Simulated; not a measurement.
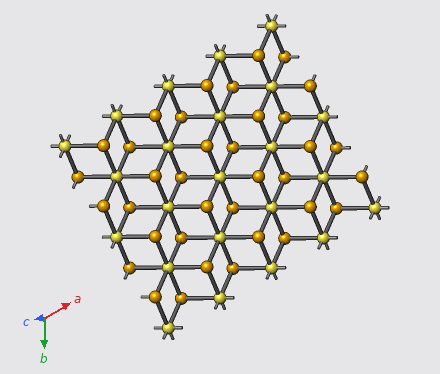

The picture shows a finite piece of the underlying net of a crystal structure, nodes on the atoms' positions. Nodes are coloured by topological kind. One layer is drawn. Edges to nodes outside the piece are drawn as stubs.

### Classify the net: periodicity, connectivity, name.

A binodal (3,6)-connected, two-periodic (layers) net. It is the kgd net, known from the layers of CdI2 (1T type).

### Give point symbol and coordination sequence of each kind of node.

3-connected node: 4^3, sequence 3, 12, 9, 24, 15, 36; 6-connected node: 4^6.6^6.8^3, sequence 6, 6, 18, 12, 30, 18.

Where the net comes from. The compound is ZrSe₂ (space group P-3m1, No. 164), taken as the geometry relaxed with DFT PBE+D3(BJ), scalar-relativistic, plane waves, PAW. Bonds are taken as Se–Zr below 3 Å. Simplification: prune 0- and 1-connected atoms, fold 2-connected ones into links. Se is a 3-connected node; Zr is a 6-connected node, in the ratio 2:1.

Run time: the PBE+D3(BJ) cell relaxation behind this (3 atoms in its input) took 75 s of wall time on one thread of Arm Neoverse V2, with a peak memory of 0.47 GiB. The host was shared, so the time is rough. The program was a development build.
